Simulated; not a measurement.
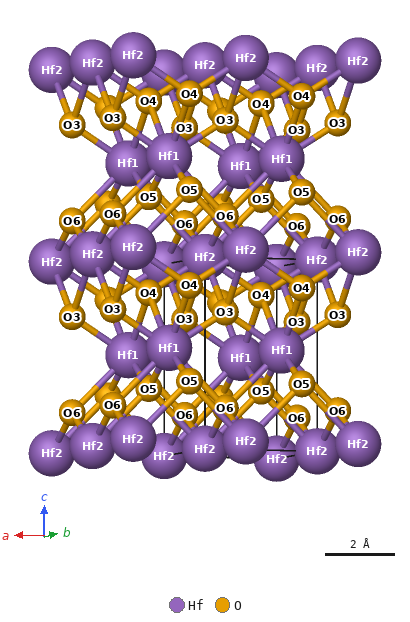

Fig. 1: The structure as given in the input (ball-and-stick view of the cell of the calculation, repeated 2 × 2 × 2, seen at an oblique angle; atoms are numbered from 1 in the order of the input).

**Mending a single-point calculation on HfO2**

System: HfO2 (P4₂/nmc, 6 atoms in the cell, total charge +4).
Method of run A: DFT, PBE, plane waves, PAW, no spin polarisation.

The structure derives from a Materials Project entry. Some settings of this run were made unusual or wrong on purpose. Text and figures count atoms from 1; the logs count them from 0 in places.

## Input, run A
```yaml
crystal:
  lattice:
    - [3.4915956726, 0.0, 0.0]
    - [0.0, 3.4915956726, 0.0]
    - [0.0, 0.0, 5.6092952899]
  atoms:
    - { symbol: Hf, position: [0.5, 0.5, 0.5] }
    - { symbol: Hf, position: [0.0, 0.0, 0.0] }
    - { symbol: O, position: [0.0, 0.5, 0.6932520948] }
    - { symbol: O, position: [0.5, 0.0, 0.8067479052] }
    - { symbol: O, position: [0.5, 0.0, 0.3067479052] }
    - { symbol: O, position: [0.0, 0.5, 0.1932520948] }
basis:
  ecutwfc: 420
kpoints:
  mp_grid: { grid: [8, 8, 6] }
hamiltonian:
  xc: pbe
scf:
  occupations: { method: gaussian, width: 0.05 }
  max_iter: 60
output:
  forces: true
  eigenvalues: true
  stress: true
total_charge: 4
```

Launched with:
```bash
dft run input.yaml --threads 1 --pin off --max-ram 2560MiB --backend cpu --events-out ev --progress --plain --runs-dir out
```

Hardware: 1 thread of Arm Neoverse V2, 24 GiB of memory available, shared host.

## Output, shortened to warnings, some set-up lines, iterations and results (run A)
```
Basis set: ecut = 420 eV, 1327 PW (Γ), exchange–correlation on 48×48×80 points (8 copies of the dense FFT grid, shifted against one another)
Symmetry: 16 space group operations
k-points: 60 of 384
Initial density: superposition of atomic densities (neutral atoms scaled as one to the charged cell's electrons: chi_scale 0, normalization atom), corrected by the library's trained network
[...]
SCF iter   1: F=—  HF=-33802.461159 eV  |F-HF|=—  |Δ(HF+E_count)|=         —  Δρ=3.09e-1  dr2=7.61e1  ethr=1.77e-3  ⟨swp⟩=5.9  Hψ=10319  notcnv=0  defer=20
SCF iter   2: F=—  HF=-33810.771420 eV  |F-HF|=—  |Δ(HF+E_count)|=    8.31e0  Δρ=5.54e-1  dr2=1.99e2  ethr=1.77e-3  ⟨swp⟩=7.0  Hψ=9046  notcnv=0  defer=205  recentre
SCF iter   3: F=—  HF=-33791.366915 eV  |F-HF|=—  |Δ(HF+E_count)|=    1.94e1  Δρ=1.91e-1  dr2=2.41e1  ethr=1.77e-3  ⟨swp⟩=4.4  Hψ=8631  notcnv=0  defer=103
SCF iter   4: F=—  HF=-33779.282855 eV  |F-HF|=—  |Δ(HF+E_count)|=    1.21e1  Δρ=8.05e-2  dr2=4.11e0  ethr=1.77e-3  ⟨swp⟩=3.5  Hψ=7606  notcnv=0  defer=115
SCF iter   5: F=—  HF=-33776.292004 eV  |F-HF|=—  |Δ(HF+E_count)|=    2.99e0  Δρ=2.50e-2  dr2=2.63e-1  ethr=1.77e-3  ⟨swp⟩=3.8  Hψ=7606  notcnv=0  defer=123
SCF iter   6: F=—  HF=-33776.051651 eV  |F-HF|=—  |Δ(HF+E_count)|=   2.40e-1  Δρ=4.11e-3  dr2=6.76e-3  ethr=3.65e-4  ⟨swp⟩=2.5  Hψ=5681  notcnv=0  defer=124
SCF iter   7: F=—  HF=-33776.056176 eV  |F-HF|=—  |Δ(HF+E_count)|=   4.52e-3  Δρ=3.54e-3  dr2=7.46e-3  ethr=9.40e-6  ⟨swp⟩=2.1  Hψ=4194  notcnv=0  defer=124
SCF iter   8: F=—  HF=-33776.054442 eV  |F-HF|=—  |Δ(HF+E_count)|=   1.73e-3  Δρ=2.47e-3  dr2=3.93e-3  ethr=9.40e-6  ⟨swp⟩=1.0  Hψ=2516  notcnv=0  defer=124
SCF iter   9: F=—  HF=-33776.052490 eV  |F-HF|=—  |Δ(HF+E_count)|=   1.95e-3  Δρ=1.20e-3  dr2=9.19e-4  ethr=5.46e-6  ⟨swp⟩=2.5  Hψ=4975  notcnv=0  defer=124
SCF iter  10: F=—  HF=-33776.051970 eV  |F-HF|=—  |Δ(HF+E_count)|=   5.21e-4  Δρ=5.89e-5  dr2=1.14e-6  ethr=1.28e-6  ⟨swp⟩=2.0  Hψ=4674  notcnv=0  defer=124
SCF iter  11: F=—  HF=-33776.051914 eV  |F-HF|=—  |Δ(HF+E_count)|=   5.54e-5  Δρ=2.77e-5  dr2=3.04e-7  ethr=1.58e-9  ⟨swp⟩=2.2  Hψ=4789  notcnv=0  defer=124
SCF iter  12: F=-33776.051914 eV  HF=-33776.051914 eV  |F-HF|=8.91e-9  |Δ(HF+E_count)|=   5.42e-8  Δρ=4.80e-6  dr2=1.09e-8  ethr=1.39e-10  ⟨swp⟩=12.2  Hψ=12926  notcnv=0
SCF 1 converged in 12 iterations: F = -33776.051914 eV  dr2 = 1.09e-8
SCF converged after 12 iterations
Free energy (F): -33776.051914 eV
Harris-Foulkes:  -33776.051914 eV  (|F-HF|=8.91e-9)
Internal energy: -33776.040278 eV  (E = F + TS)
E sigma→0 (E₀):  -33776.046096 eV
Entropy (-TS):   -0.011636 eV (-1.939 meV/atom)
Fermi energy:    12.318111 eV
--- Per-component energies (eV) ---
  E_band       = -40.860649
  E_kinetic    = 1449.162766
  E_local      = -11825.545522  (includes V_loc(G=0)·N_el)
  E_nonlocal   = -2301.938961
  E_hartree    = 5374.103257
  E_xc         = -847.284330
  E_vxc        = -846.254187  (∫ρ·V_xc dr)
  E_paw        = -14469.103311  (= ΣΔE_a)
  E_vpaw       = 2735.486779  (= ΣTr[D̂ρ^β])
  E_aug_tail   = 0.009075  (compensation charges beyond the density's cutoff)
  E_ewald      = -11155.443253
  E_smearing   = -0.011636  (= −TS)
  E_closure    = 0.000000  (closes the sum)
  E_deformation_potential = 94.496847  (in the stress; not in F)
  Σ components = -33776.051914   (vs F -33776.051914, Δ=0.00e0)
--- Forces (eV/Å), atoms counted from 1 ---
  atom   1  Hf     0.00000000     0.00000000     0.00000000
  atom   2  Hf     0.00000000     0.00000000    -0.00000000
  atom   3  O     -0.00000000     0.00000000     2.00486030
  atom   4  O     -0.00000000     0.00000000    -2.00486030
  atom   5  O      0.00000000     0.00000000    -2.00486030
  atom   6  O      0.00000000     0.00000000     2.00486030
  max |Σ_I F_I| component: 4.44e-16 eV/Å
--- Stress (GPa, compression-positive) ---
       52.678856       0.000000       0.000000
        0.000000      52.678856       0.000000
        0.000000       0.000000      48.236826
  P = ⅓ Tr σ = 51.1982 GPa (511.982 kbar)
```

> Diagnose this run and give a change of the input that cures it.

This input holds a deliberate fault: a charge that the system can't hold (`total_charge`). The cell cannot bind or give up so many electrons; the background charge dominates. The run converged all the same; its numbers are those of the faulty input and shouldn't be used.

A run of the same system that converges differs from this input as follows (lines with − go, lines with + come):
```diff
-  max_iter: 60
-total_charge: 4
```

## Output, shortened to warnings, some set-up lines, iterations and results (run B)
```
Basis set: ecut = 420 eV, 1327 PW (Γ), exchange–correlation on 48×48×80 points (8 copies of the dense FFT grid, shifted against one another)
Symmetry: 16 space group operations
k-points: 60 of 384
Initial density: superposition of atomic densities (neutral atoms: chi_scale 0, normalization atom), corrected by the library's trained network
[...]
SCF iter   1: F=—  HF=-33722.640290 eV  |F-HF|=—  |Δ(HF+E_count)|=         —  Δρ=3.25e-3  dr2=2.71e-3  ethr=1.77e-3  ⟨swp⟩=5.8  Hψ=8818  notcnv=0
SCF iter   2: F=—  HF=-33722.641319 eV  |F-HF|=—  |Δ(HF+E_count)|=   1.03e-3  Δρ=1.74e-3  dr2=9.60e-4  ethr=3.57e-6  ⟨swp⟩=2.4  Hψ=5622  notcnv=0
SCF iter   3: F=—  HF=-33722.641777 eV  |F-HF|=—  |Δ(HF+E_count)|=   4.58e-4  Δρ=6.12e-4  dr2=2.10e-4  ethr=1.26e-6  ⟨swp⟩=2.0  Hψ=4358  notcnv=0
SCF iter   4: F=—  HF=-33722.641720 eV  |F-HF|=—  |Δ(HF+E_count)|=   5.73e-5  Δρ=1.97e-4  dr2=2.15e-5  ethr=2.77e-7  ⟨swp⟩=2.0  Hψ=4327  notcnv=0
SCF iter   5: F=—  HF=-33722.641616 eV  |F-HF|=—  |Δ(HF+E_count)|=   1.04e-4  Δρ=8.17e-5  dr2=4.25e-6  ethr=2.83e-8  ⟨swp⟩=2.0  Hψ=4047  notcnv=0
SCF iter   6: F=—  HF=-33722.641618 eV  |F-HF|=—  |Δ(HF+E_count)|=   1.36e-6  Δρ=3.01e-5  dr2=6.30e-7  ethr=5.60e-9  ⟨swp⟩=2.0  Hψ=4338  notcnv=0
SCF iter   7: F=—  HF=-33722.641618 eV  |F-HF|=—  |Δ(HF+E_count)|=   5.79e-7  Δρ=1.65e-5  dr2=1.31e-7  ethr=8.28e-10  ⟨swp⟩=2.0  Hψ=4142  notcnv=0
SCF iter   8: F=-33722.641619 eV  HF=-33722.641619 eV  |F-HF|=2.34e-9  |Δ(HF+E_count)|=   2.14e-7  Δρ=1.86e-6  dr2=2.06e-9  ethr=1.32e-10  ⟨swp⟩=6.6  Hψ=11005  notcnv=0
SCF 1 converged in 8 iterations: F = -33722.641619 eV  dr2 = 2.06e-9
SCF converged after 8 iterations
Free energy (F): -33722.641619 eV
Harris-Foulkes:  -33722.641619 eV  (|F-HF|=2.34e-9)
Internal energy: -33722.641619 eV  (E = F + TS)
E sigma→0 (E₀):  -33722.641619 eV
Fermi energy:    16.831038 eV
--- Per-component energies (eV) ---
  E_band       = 31.272673
  E_kinetic    = 1543.776606
  E_local      = -11853.344514  (includes V_loc(G=0)·N_el)
  E_nonlocal   = -2294.013894
  E_hartree    = 5418.314329
  E_xc         = -895.510559
  E_vxc        = -909.503674  (∫ρ·V_xc dr)
  E_paw        = -14486.430264  (= ΣΔE_a)
  E_vpaw       = 2707.721992  (= ΣTr[D̂ρ^β])
  E_aug_tail   = 0.009930  (compensation charges beyond the density's cutoff)
  E_ewald      = -11155.443253
  E_smearing   = -0.000000  (= −TS)
  E_closure    = 0.000000  (closes the sum)
  Σ components = -33722.641619   (vs F -33722.641619, Δ=0.00e0)
--- Forces (eV/Å), atoms counted from 1 ---
  atom   1  Hf     0.00000000     0.00000000     0.00000000
  atom   2  Hf     0.00000000     0.00000000    -0.00000000
  atom   3  O      0.00000000     0.00000000    -0.48278960
  atom   4  O      0.00000000     0.00000000     0.48278960
  atom   5  O      0.00000000     0.00000000     0.48278960
  atom   6  O      0.00000000     0.00000000    -0.48278960
  max |Σ_I F_I| component: 5.55e-17 eV/Å
--- Stress (GPa, compression-positive) ---
       12.016034       0.000000       0.000000
        0.000000      12.016034       0.000000
        0.000000       0.000000     -16.744809
  P = ⅓ Tr σ = 2.4291 GPa (24.291 kbar)
```

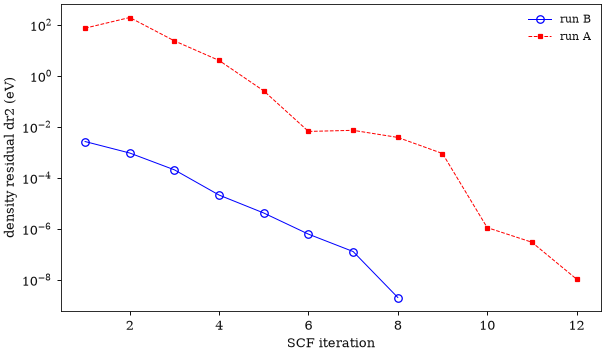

Fig. 2: Convergence of the two runs: density residual dr2 against the SCF iteration. Run B takes 8 iterations in all, and run A takes 12.

## The two runs side by side

```tsv
quantity	run A	run B
outcome	converged	converged
free energy per atom (eV)	−5629.3420	−5620.4403
energy per atom, smearing taken to zero (eV)	−5629.3410	−5620.4403
gap on the mesh (eV)	0.00	4.43
pressure (GPa)	51.20	2.43
largest force (eV/Å)	2.005	0.483
SCF iterations	12	8
irreducible k-points	60	60
plane waves at Γ	1327	1327
wall time (shared host)	13 s	7.9 s
```

The total energies belong to different systems, so their difference says nothing on which is more stable or more accurate. A gap of 4.43 eV opens on the mesh, where run A has none. The pressure goes from 51.20 to 2.43 GPa. The largest force goes from 2.005 to 0.483 eV/Å. A charged cell is computed with a uniform neutralising background, so its energy and pressure depend on the cell and aren't those of a real crystal. The SCF takes 8 iterations against 12. On the same kind of shared host run B took about 0.61 times as long.

Notes on run B: Spin–orbit coupling is left out, which matters for Hf.
